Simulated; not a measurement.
Consider Cu.

```yaml
crystal:
  lattice:
    - [1.25977, -2.18199, 0.00000]
    - [1.25977, 2.18199, 0.00000]
    - [0.00000, 0.00000, 16.86599]
  atoms:
    - { symbol: Cu, position: [0.00000, 0.00000, 0.91527] }
    - { symbol: Cu, position: [0.00000, 0.00000, 0.42712] }
    - { symbol: Cu, position: [0.66667, 0.33333, 0.06102] }
    - { symbol: Cu, position: [0.66667, 0.33333, 0.54916] }
    - { symbol: Cu, position: [0.00000, 0.00000, 0.18305] }
    - { symbol: Cu, position: [0.00000, 0.00000, 0.67120] }
    - { symbol: Cu, position: [0.33333, 0.66667, 0.30509] }
    - { symbol: Cu, position: [0.33333, 0.66667, 0.79323] }
```

Space group P3m1; a point of a scan over the structure, not its minimum; a cell that goes back to a database of computed crystals (as listed there, or changed since), not necessarily the ambient phase; not relaxed (largest force 0.8 eV/Å); computed pressure about −2 GPa in this cell; computed without spin polarisation; PAW files of the earlier set (soft_1).

All numbers below come from DFT PBEsol, scalar-relativistic, plane waves, PAW.

What will maps of the electron localisation function show?

Answer. Cu–Cu (2.52 Å): the ELF is about 0.20 at the midpoint; no shared electron pair shows on this line.

Does the calculation give a band gap?

Answer. It is gapless in this calculation (a metal or semimetal).

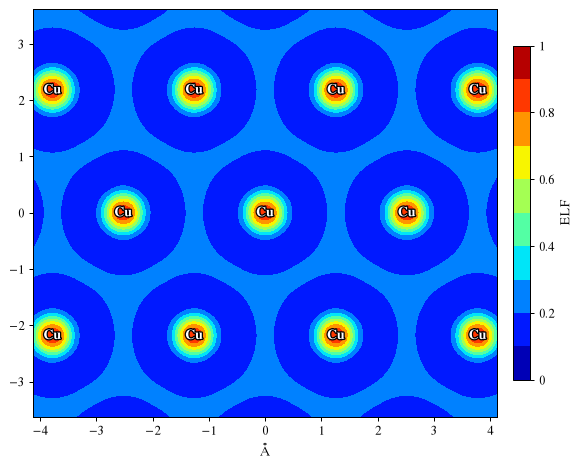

Computed electron localisation function on the (001) plane of the conventional cell. 

Core electrons are frozen (PAW), and the valence fields are smoothed inside the atomic spheres.

Time and hardware: the PBEsol single point behind this (8 atoms in its input) needed 38 s (wall time) on 4 threads of AMD EPYC 7R43 (Zen 3), with a peak memory of 1.1 GiB. The command was `dft run input.yaml --threads 4 --pin off --max-ram 8192MiB --backend cpu --events-out ev --progress --plain --runs-dir out`. The host was shared, and the program was a development build.
